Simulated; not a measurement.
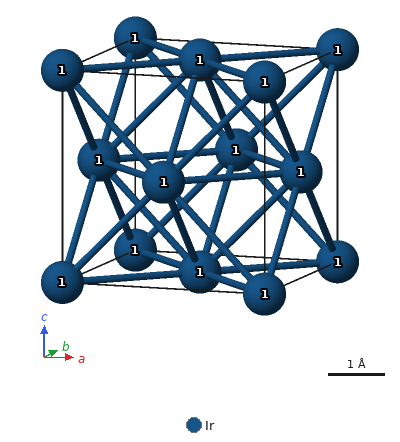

*The input geometry (ball-and-stick view of the cell 4 times as large as that of the calculation, set on its symmetry axes, seen slightly off an axis; atoms are numbered from 1 in the order of the input). An atom can appear more than once, as a periodic image.*

Near neighbours in the periodic cell (some may lie outside the picture): Ir has 12 Ir at 2.73 Å.

# Ir: geometry relaxation

System: Ir (1 atom in the cell).
Method: DFT r2SCAN, scalar-relativistic, plane waves, PAW, no spin polarisation.

The structure derives from a Materials Project entry. Figures and captions count atoms from 1; the log counts them from 0 in places.

The input
```yaml
crystal:
  lattice:
    - [0.0, 1.9269646676, 1.9269646676]
    - [1.9269646676, 0.0, 1.9269646676]
    - [1.9269646676, 1.9269646676, 0.0]
  atoms:
    - { symbol: Ir, position: [0.0, 0.0, 0.0] }
basis:
  ecutwfc: 500
kpoints:
  mp_grid: { grid: [18, 18, 18] }
hamiltonian:
  xc: r2scan
scf:
  occupations: { method: gaussian, width: 0.1 }
output:
  forces: true
  stress: true
  eigenvalues: true
  write_density: true
  write_potential: true
  elf: true
  volumetric_format: npy
relax:
  adjacent_minimum: "off"
  f_tol: 0.005
  max_steps: 80
  cell: { stress_tol: 0.05 }
```

Run on 1 thread of Intel Xeon (Granite Rapids), 192 GiB of memory available, shared host.

Launched with:
```bash
dft run input.yaml --threads 1 --pin off --max-ram 2560MiB --backend cpu --events-out ev --progress --plain --runs-dir out
```

The program's output
```
Engine: dft, x86_64-unknown-linux-gnu
Pseudopotentials: kind: paw
Pseudopotential: Ir, paw, valence charge 17, recommended cutoff 500 eV (meta_gga), Ir.paw
Functional definition: r2SCAN
  parameter k0 = 0.174
  parameter k1 = 0.065
  parameter a1 = 4.9479
  exchange = r2scan_x(k0 = k0, k1 = k1, a1 = a1)
  correlation = r2scan_c
Crystal: 1 atoms, lattice volume = 14.310 Å³
Basis set: ecut = 500 eV, 339 PW (Γ), exchange–correlation on 80×80×80 points (64 copies of the dense FFT grid, shifted against one another)
Bands: 13, of which v1, the nominal top of the filled ones, is band 9 counted from 1 (8 counted from 0)
Symmetry: 48 space group operations
Space group: Fm-3m (ITA 225), of the structure as read, at distance tolerance 2.4e-5 Å
k-points: 195 of 5832
Non-local potential: Ir, projectors of the file, l = 0: 3, l = 1: 2, l = 2: 2, l = 3: 1
PAW form: soft (Blöchl's): semilocal exchange-correlation on the pseudo side does not see the compensation charge
PAW frozen core: Ir, regenerated for the run's functional (the file was generated under x = pbe(κ = 0.804, μ = 0.2195149727645171), c = pbe(β = 0.06672455060314922))
PAW one-centre angular grid: Ir, 590 points (default); XC on 160 Gauss nodes
Initial density: superposition of atomic densities (neutral atoms: chi_scale 0, normalization atom), corrected by the library's trained network
Initial wavefunctions: pseudopotential atomic-orbital guess
Functional: x = r2scan, c = r2scan; τ floored in thin density (d = 2e-4 eV/Å³)
SCF iter   1: F=—  HF=-11948.699816 eV  |F-HF|=—  |Δ(HF+E_count)|=         —  Δρ=1.10e-2  dr2=7.57e-3  dr2_τ=3.60e-2  ethr=1.77e-3  ⟨swp⟩=5.1  Hψ=14637  notcnv=0
preconditioner: auto → none  [metal: Δε(μ)=0.005 eV  Ē_g=14.783 eV  σ=0.100 eV  W_gap=0.03  n_scr=0 (ndim 8)  ℏωp=29.4 eV  f_vac=0.000  D(μ)=1.00/eV (n_scr^D=14)]
SCF iter   2: F=—  HF=-11948.725596 eV  |F-HF|=—  |Δ(HF+E_count)|=   2.58e-2  Δρ=5.17e-3  dr2=8.49e-4  dr2_τ=4.39e-4  ethr=4.45e-5  ⟨swp⟩=2.0  Hψ=5762  notcnv=0  defer=81
SCF iter   3: F=—  HF=-11948.726291 eV  |F-HF|=—  |Δ(HF+E_count)|=   6.95e-4  Δρ=1.64e-3  dr2=8.10e-5  dr2_τ=2.71e-5  ethr=4.99e-6  ⟨swp⟩=2.1  Hψ=2906  notcnv=0  defer=81
SCF iter   4: F=—  HF=-11948.726376 eV  |F-HF|=—  |Δ(HF+E_count)|=   8.42e-5  Δρ=1.35e-4  dr2=9.70e-7  dr2_τ=1.03e-7  ethr=4.77e-7  ⟨swp⟩=2.2  Hψ=3547  notcnv=0  defer=81
SCF iter   5: F=—  HF=-11948.726376 eV  |F-HF|=—  |Δ(HF+E_count)|=   8.00e-7  Δρ=3.52e-5  dr2=1.06e-7  dr2_τ=1.50e-8  ethr=5.70e-9  ⟨swp⟩=2.0  Hψ=3711  notcnv=0  defer=81
SCF iter   6: F=-11948.726376 eV  HF=-11948.726376 eV  |F-HF|=8.59e-10  |Δ(HF+E_count)|=   3.48e-8  Δρ=1.10e-5  dr2=1.16e-8  dr2_τ=1.04e-9  ethr=5.88e-10  ⟨swp⟩=8.6  Hψ=14098  notcnv=0
SCF 1 converged in 6 iterations: F = -11948.726376 eV  dr2 = 1.16e-8
  greatest PAW one-centre occupation: 1.000 electrons in one spin orbital (limit 2), on the Ir atom at site 0 (counted from 0), in its partial waves of l = 0
relax step   1: F+E_penalty+E_count = -11948.72637634 eV  Δ(F+E_penalty+E_count) = +0.000e0 eV  max|allowed force component| = 0.000e0 eV/Å  Δτ_max = 0.0000 Å  P = -2.817 GPa  Ω = 14.310 Å³  (6 SCF iters, dr2 threshold 1.00e-7 eV, accepted)
Crystal: 1 atoms, lattice volume = 13.998 Å³
Initial density: handed on by an earlier stage of this run
Initial wavefunctions: those handed on with the density
iter 1 solved again at ethr=1.42e-6 eV; its pass at ethr=3.10e-3 eV (dr2=2.41e-4 eV) is discarded
SCF iter   1: F=—  HF=-11948.709552 eV  |F-HF|=—  |Δ(HF+E_count)|=         —  Δρ=1.31e-3  dr2=2.03e-4  dr2_τ=1.78e-2  ethr=1.42e-6  ⟨swp⟩=1.4  Hψ=17011  notcnv=0
preconditioner: auto → none  [metal: Δε(μ)=0.008 eV  Ē_g=15.055 eV  σ=0.100 eV  W_gap=0.04  n_scr=0 (ndim 8)  ℏωp=29.8 eV  f_vac=0.000  D(μ)=0.95/eV (n_scr^D=14)]
SCF iter   2: F=—  HF=-11948.724007 eV  |F-HF|=—  |Δ(HF+E_count)|=   1.45e-2  Δρ=8.40e-4  dr2=7.81e-5  dr2_τ=3.55e-5  ethr=1.20e-6  ⟨swp⟩=2.0  Hψ=4213  notcnv=0
SCF iter   3: F=—  HF=-11948.723991 eV  |F-HF|=—  |Δ(HF+E_count)|=   1.61e-5  Δρ=3.95e-4  dr2=1.17e-5  dr2_τ=2.60e-6  ethr=4.59e-7  ⟨swp⟩=2.3  Hψ=3557  notcnv=0
SCF iter   4: F=—  HF=-11948.724004 eV  |F-HF|=—  |Δ(HF+E_count)|=   1.28e-5  Δρ=1.96e-4  dr2=5.09e-6  dr2_τ=5.84e-7  ethr=6.87e-8  ⟨swp⟩=2.0  Hψ=4017  notcnv=0
SCF iter   5: F=—  HF=-11948.724003 eV  |F-HF|=—  |Δ(HF+E_count)|=   1.33e-6  Δρ=7.85e-5  dr2=8.19e-7  dr2_τ=4.41e-8  ethr=3.00e-8  ⟨swp⟩=2.1  Hψ=3530  notcnv=0
SCF iter   6: F=-11948.724002 eV  HF=-11948.724002 eV  |F-HF|=4.91e-8  |Δ(HF+E_count)|=   2.40e-7  Δρ=2.39e-5  dr2=7.43e-8  dr2_τ=5.15e-9  ethr=5.88e-10  ⟨swp⟩=5.7  Hψ=14258  notcnv=0
SCF 2 converged in 6 iterations: F = -11948.724002 eV  dr2 = 7.43e-8
relax step   2: F+E_penalty+E_count = -11948.72400236 eV  Δ(F+E_penalty+E_count) = +2.374e-3 eV  max|allowed force component| = 0.000e0 eV/Å  Δτ_max = 0.0000 Å  P = +5.676 GPa  Ω = 13.998 Å³  energy of the carried Pulay correction = +2.301e-4 eV  (6 SCF iters, dr2 threshold 1.00e-7 eV, rejected (line search))
Crystal: 1 atoms, lattice volume = 14.205 Å³
iter 1 solved again at ethr=6.50e-7 eV; its pass at ethr=3.10e-3 eV (dr2=1.11e-4 eV) is discarded
SCF iter   1: F=—  HF=-11948.720445 eV  |F-HF|=—  |Δ(HF+E_count)|=         —  Δρ=1.01e-3  dr2=1.29e-4  dr2_τ=7.99e-3  ethr=6.50e-7  ⟨swp⟩=2.0  Hψ=16910  notcnv=0
preconditioner: auto → none  [metal: Δε(μ)=0.014 eV  Ē_g=14.814 eV  σ=0.100 eV  W_gap=0.08  n_scr=0 (ndim 8)  ℏωp=29.6 eV  f_vac=0.000  D(μ)=0.99/eV (n_scr^D=14)]
SCF iter   2: F=—  HF=-11948.727428 eV  |F-HF|=—  |Δ(HF+E_count)|=   6.98e-3  Δρ=7.32e-4  dr2=6.55e-5  dr2_τ=2.73e-5  ethr=6.50e-7  ⟨swp⟩=2.0  Hψ=4214  notcnv=0
SCF iter   3: F=—  HF=-11948.727409 eV  |F-HF|=—  |Δ(HF+E_count)|=   1.92e-5  Δρ=3.33e-4  dr2=1.07e-5  dr2_τ=2.08e-6  ethr=3.85e-7  ⟨swp⟩=2.1  Hψ=3486  notcnv=0
SCF iter   4: F=—  HF=-11948.727415 eV  |F-HF|=—  |Δ(HF+E_count)|=   5.68e-6  Δρ=1.93e-4  dr2=5.10e-6  dr2_τ=6.11e-7  ethr=6.27e-8  ⟨swp⟩=2.0  Hψ=4019  notcnv=0
SCF iter   5: F=—  HF=-11948.727415 eV  |F-HF|=—  |Δ(HF+E_count)|=   2.88e-7  Δρ=8.84e-5  dr2=1.07e-6  dr2_τ=5.09e-8  ethr=3.00e-8  ⟨swp⟩=2.0  Hψ=3414  notcnv=0
SCF iter   6: F=—  HF=-11948.727412 eV  |F-HF|=—  |Δ(HF+E_count)|=   3.05e-6  Δρ=3.09e-5  dr2=1.30e-7  dr2_τ=8.32e-9  ethr=6.32e-9  ⟨swp⟩=2.5  Hψ=3748  notcnv=0
SCF iter   7: F=—  HF=-11948.727412 eV  |F-HF|=—  |Δ(HF+E_count)|=   3.34e-8  Δρ=1.36e-5  dr2=2.49e-8  dr2_τ=2.42e-9  ethr=7.66e-10  ⟨swp⟩=2.0  Hψ=3343  notcnv=0
SCF iter   8: F=—  HF=-11948.727412 eV  |F-HF|=—  |Δ(HF+E_count)|=   7.12e-9  Δρ=3.79e-6  dr2=1.91e-9  dr2_τ=1.95e-10  ethr=1.46e-10  ⟨swp⟩=2.6  Hψ=3670  notcnv=0
SCF iter   9: F=—  HF=-11948.727412 eV  |F-HF|=—  |Δ(HF+E_count)|=  5.66e-10  Δρ=5.80e-7  dr2=4.42e-11  dr2_τ=4.82e-12  ethr=1.13e-11  ⟨swp⟩=2.2  Hψ=3526  notcnv=0
SCF iter  10: F=-11948.727412 eV  HF=-11948.727412 eV  |F-HF|=1.82e-12  |Δ(HF+E_count)|=  3.64e-12  Δρ=2.26e-8  dr2=1.85e-14  dr2_τ=5.36e-14  ethr=1.00e-12  ⟨swp⟩=5.0  Hψ=9300  notcnv=0
SCF 3 converged in 10 iterations: F = -11948.727412 eV  dr2 = 1.85e-14
relax step   3: F+E_penalty+E_count = -11948.72741214 eV  Δ(F+E_penalty+E_count) = -1.036e-3 eV  max|allowed force component| = 0.000e0 eV/Å  Δτ_max = 0.0000 Å  P = -0.084 GPa  Ω = 14.205 Å³  energy of the carried Pulay correction = +7.689e-5 eV  (10 SCF iters, accepted)
Crystal: 1 atoms, lattice volume = 14.202 Å³
iter 1 solved again at ethr=1.57e-10 eV; its pass at ethr=3.10e-3 eV (dr2=2.67e-8 eV) is discarded
SCF iter   1: F=—  HF=-11948.727414 eV  |F-HF|=—  |Δ(HF+E_count)|=         —  Δρ=1.51e-5  dr2=2.84e-8  dr2_τ=1.85e-6  ethr=1.57e-10  ⟨swp⟩=2.0  Hψ=16300  notcnv=0
preconditioner: auto → none  [metal: Δε(μ)=0.012 eV  Ē_g=14.836 eV  σ=0.100 eV  W_gap=0.07  n_scr=0 (ndim 8)  ℏωp=29.6 eV  f_vac=0.000  D(μ)=0.98/eV (n_scr^D=14)]
SCF iter   2: F=-11948.727415 eV  HF=-11948.727415 eV  |F-HF|=7.51e-9  |Δ(HF+E_count)|=   1.58e-6  Δρ=1.01e-5  dr2=1.23e-8  dr2_τ=5.45e-9  ethr=1.03e-10  ⟨swp⟩=5.1  Hψ=13463  notcnv=0
SCF 4 converged in 2 iterations: F = -11948.727415 eV  dr2 = 1.23e-8
relax step   4: F+E_penalty+E_count = -11948.72741529 eV  Δ(F+E_penalty+E_count) = -3.158e-6 eV  max|allowed force component| = 0.000e0 eV/Å  Δτ_max = 0.0000 Å  P = +0.002 GPa  Ω = 14.202 Å³  energy of the carried Pulay correction = +7.923e-5 eV  (2 SCF iters, dr2 threshold 1.75e-8 eV, accepted)
Initial wavefunctions: pseudopotential atomic-orbital guess (no wavefunctions were taken with the density)
iter 1 solved again at ethr=6.66e-9 eV; its pass at ethr=3.10e-3 eV (dr2=1.13e-6 eV) is discarded
SCF iter   1: F=—  HF=-11948.727339 eV  |F-HF|=—  |Δ(HF+E_count)|=         —  Δρ=2.70e-5  dr2=2.59e-8  dr2_τ=1.72e-7  ethr=6.66e-9  ⟨swp⟩=3.0  Hψ=20956  notcnv=0
preconditioner: auto → none  [metal: Δε(μ)=0.012 eV  Ē_g=14.835 eV  σ=0.100 eV  W_gap=0.07  n_scr=0 (ndim 8)  ℏωp=29.6 eV  f_vac=0.000  D(μ)=0.98/eV (n_scr^D=14)]
SCF iter   2: F=—  HF=-11948.727339 eV  |F-HF|=—  |Δ(HF+E_count)|=   6.03e-9  Δρ=1.21e-5  dr2=2.64e-9  dr2_τ=3.99e-9  ethr=1.53e-10  ⟨swp⟩=2.3  Hψ=4169  notcnv=0
SCF iter   3: F=—  HF=-11948.727339 eV  |F-HF|=—  |Δ(HF+E_count)|=   2.24e-9  Δρ=5.13e-6  dr2=4.54e-10  dr2_τ=5.07e-10  ethr=1.55e-11  ⟨swp⟩=2.0  Hψ=3348  notcnv=0
SCF iter   4: F=-11948.727339 eV  HF=-11948.727339 eV  |F-HF|=1.27e-11  |Δ(HF+E_count)|=  6.09e-10  Δρ=3.27e-7  dr2=3.34e-12  dr2_τ=1.94e-12  ethr=1.00e-12  ⟨swp⟩=4.0  Hψ=11786  notcnv=0
SCF 5 converged in 4 iterations: F = -11948.727339 eV  dr2 = 3.34e-12
relax step   5: F+E_penalty+E_count = -11948.72733868 eV  Δ(F+E_penalty+E_count) = +7.661e-5 eV  max|allowed force component| = 0.000e0 eV/Å  Δτ_max = 0.0000 Å  P = -0.003 GPa  Ω = 14.202 Å³  stress off target by 2.73e-3 GPa  SCF on the basis re-selected at this cell (its energy is not comparable with the rows above)  (4 SCF iters)
```

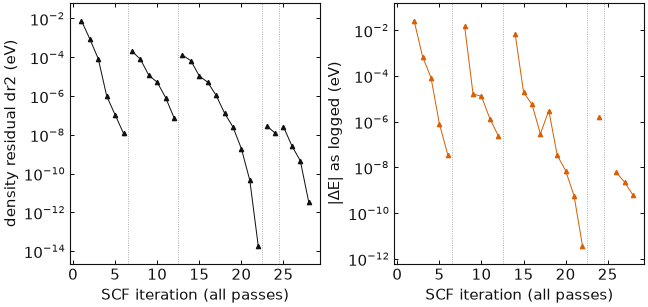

*Convergence of the self-consistent field: density residual dr2 and size of the energy change against the SCF iteration. The dotted lines part the SCF passes of the relaxation: geometry steps, rejected trials and re-solves on a re-selected basis.*

The 5 passes take 2 to 10 iterations each, 28 in all.

```
basis re-selected at this cell: Δ(F+E_penalty+E_count) = +7.661e-5 eV, ΔP = -0.004 GPa vs the last step (what re-selecting the basis moved, of the pressure what is left beyond the Pulay correction that the steps carried, after the strain that the cell walked since its last selection, with what the two solves' SCF thresholds leave and, on support functions, any second-order correction that the steps lacked; it is no measure of the basis error at this ecutwfc). This SCF's stress stands 2.73e-3 GPa from its target on what of the cell is left free (relax.cell.stress_tol is 5.00e-2 GPa) and its largest allowed force component is 0.00e0 eV/Å (relax.f_tol is 5.00e-3 eV/Å): within both
SCF converged after 4 iterations
Free energy (F): -11948.727339 eV
Harris-Foulkes:  -11948.727339 eV  (|F-HF|=1.27e-11)
Internal energy: -11948.722422 eV  (E = F + TS)
E sigma→0 (E₀):  -11948.724880 eV
Entropy (-TS):   -0.004916 eV (-4.916 meV/atom)
Fermi energy:    25.497785 eV
--- Per-component energies (eV) ---
  E_band       = -102.492499
  E_kinetic    = 623.506986
  E_local      = -1070.625766  (includes V_loc(G=0)·N_el)
  E_nonlocal   = 73.924183
  E_hartree    = 411.638308
  E_xc         = -255.489377
  E_vxc        = -333.601454  (∫ρ·V_xc dr)
  E_paw        = -9249.698688  (= ΣΔE_a)
  E_vpaw       = -239.681306  (= ΣTr[D̂ρ^β])
  E_aug_tail   = -0.000017  (compensation charges beyond the density's cutoff)
  E_vtau       = 20.708261  (kinetic-family band-sum trace: ∫τ·v_τ [+ j·A + Jᵃ·Aᵃ] dr)
  E_ewald      = -2481.661158
  E_core_change = -0.316894  (= ΣΔE_core)
  E_smearing   = -0.004916  (= −TS)
  E_closure    = 0.000000  (closes the sum)
  Σ components = -11948.727339   (vs F -11948.727339, Δ=0.00e0)
--- Forces (eV/Å), atoms counted from 1 ---
  atom   1  Ir    -0.00000000     0.00000000     0.00000000
  max |Σ_I F_I| component: 2.05e-32 eV/Å
--- Stress (GPa, compression-positive) ---
       -0.002727      -0.000000      -0.000000
       -0.000000      -0.002727      -0.000000
       -0.000000      -0.000000      -0.002727
  P = ⅓ Tr σ = -0.0027 GPa (-0.027 kbar)
--- Band table (eV; the first three rows and the last of 195) ---
  k-point 0: bands = ["-69.4749", "-25.3084", "-25.3084", "-25.3084", "13.9871", "21.4746", "21.4746", "21.4746", "24.1722", "24.1722", "39.7223", "45.4947", "45.4947"]
  k-point 1: bands = ["-69.4727", "-25.3347", "-25.3120", "-25.3120", "14.1313", "21.3966", "21.5366", "21.5366", "24.1317", "24.1317", "39.9703", "44.8517", "45.7317"]
  k-point 2: bands = ["-69.4663", "-25.4102", "-25.3223", "-25.3223", "14.5486", "21.1967", "21.6981", "21.6981", "24.0442", "24.0442", "40.6526", "43.5043", "46.4234"]
  k-point 194: bands = ["-69.3766", "-25.9035", "-25.8200", "-25.6265", "18.9256", "19.9081", "21.0035", "23.6706", "27.0337", "34.0930", "34.1632", "35.5184", "39.3380"]
--- Relaxed structure (4 steps of the walk, 3 accepted, 1 SCFs on fresh bases) ---
  F+E_penalty+E_count = -11948.72733868 eV   max|allowed force component| = 0.000e0 eV/Å   (the final SCF, on the basis selected at the relaxed cell)
  cell:  # Å, volume = 14.2020 Å³
    - [1.0190744065791177e-34, 1.9220887788343088, 1.9220887788343088]
    - [1.9220887788343088, -5.47752493536276e-34, 1.9220887788343088]
    - [1.9220887788343088, 1.9220887788343088, -8.534748155100114e-34]
  atoms:
    - { symbol: Ir, position: [0.0, 0.0, 0.0] }
```

Trajectory as extended XYZ (Å, eV, eV/Å), 5 frames, from step=1 to step=5
```
1
Lattice="0.0000 1.9270 1.9270 1.9270 0.0000 1.9270 1.9270 1.9270 0.0000" Properties=species:S:1:pos:R:3:forces:R:3 step=1 energy=-11948.72638 pressure_GPa=-2.82
Ir    0.0000    0.0000    0.0000    0.0000   0.0000   0.0000
1
Lattice="0.0000 1.9128 1.9128 1.9128 0.0000 1.9128 1.9128 1.9128 0.0000" Properties=species:S:1:pos:R:3:forces:R:3 step=2 energy=-11948.72400 pressure_GPa=5.68 accepted=F
Ir    0.0000    0.0000    0.0000    0.0000   0.0000   0.0000
1
Lattice="0.0000 1.9222 1.9222 1.9222 0.0000 1.9222 1.9222 1.9222 0.0000" Properties=species:S:1:pos:R:3:forces:R:3 step=3 energy=-11948.72741 pressure_GPa=-0.08
Ir    0.0000    0.0000    0.0000    0.0000   0.0000   0.0000
1
Lattice="0.0000 1.9221 1.9221 1.9221 0.0000 1.9221 1.9221 1.9221 0.0000" Properties=species:S:1:pos:R:3:forces:R:3 step=4 energy=-11948.72741 pressure_GPa=0.00
Ir    0.0000    0.0000    0.0000    0.0000   0.0000   0.0000
1
Lattice="0.0000 1.9221 1.9221 1.9221 0.0000 1.9221 1.9221 1.9221 0.0000" Properties=species:S:1:pos:R:3:forces:R:3 step=5 energy=-11948.72734 pressure_GPa=-0.00
Ir    0.0000    0.0000    0.0000    0.0000   0.0000   0.0000
```

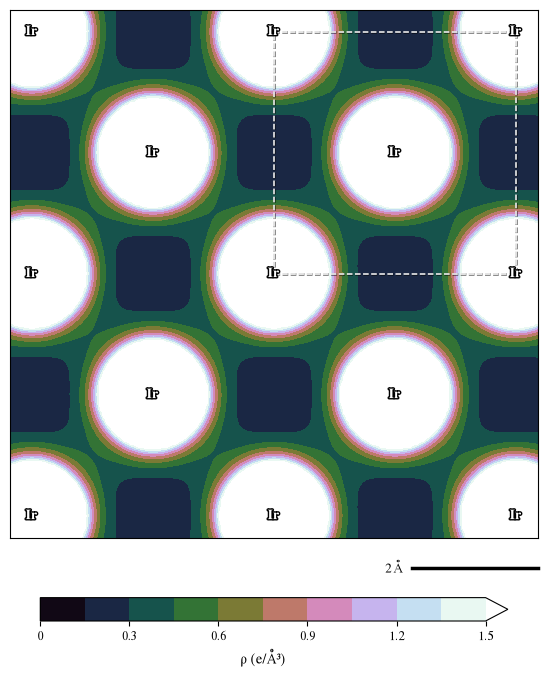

*Valence electron density on the (010) plane of the conventional cell.*

The section cuts through Ir sites. Ir–Ir (2.72 Å): ρ at the midpoint is about 0.44 e/Å³. Away from the nuclei the density in this plane falls to 0.17 e/Å³ at its lowest. Core electrons are frozen (PAW), so the fields are smoothed inside the atomic spheres.

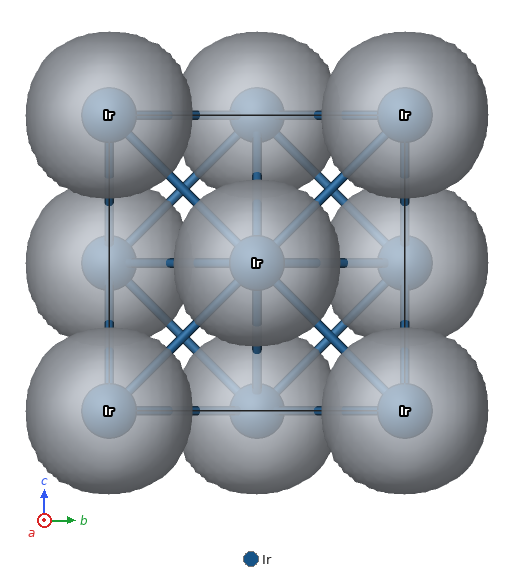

*Isosurface of the valence pseudo-density at 0.6 e/Å³ (grey), seen along the a axis. Sticks mark near contacts. The outline is the cell set on symmetry axes.*

At this value the density breaks into separate islands; it holds about 80 % of the electrons treated as valence (semicore included). It is pinched off along the Ir–Ir (2.72 Å) contacts. On the grid the lowest density along these lines, outside the cores, is 0.44 e/Å³ (Ir–Ir, 2.72 Å).

Summary

```json
{"quantity": "outcome", "value": "converged"}
{"quantity": "space group (tolerance 0.01 Å)", "value": "Fm-3m (225)"}
{"quantity": "electrons treated", "value": "17"}
{"quantity": "free energy", "value": "−11948.7273 eV"}
{"quantity": "Fermi energy", "value": "25.498 eV"}
{"quantity": "gap on the k-point mesh", "value": "none (metallic)"}
{"quantity": "pressure", "value": "0.00 GPa"}
{"quantity": "final volume", "value": "14.20 Å³"}
{"quantity": "largest force (length of the vector) at the end", "value": "under 0.001 eV/Å"}
{"quantity": "final cell", "value": "a = 2.718 Å, b = 2.718 Å, c = 2.718 Å, α = 60.00°, β = 60.00°, γ = 60.00°"}
{"quantity": "wall time", "value": "12 s"}
{"quantity": "peak memory", "value": "0.4 GiB"}
```

Notes

Spin–orbit coupling is left out, which matters for Ir.
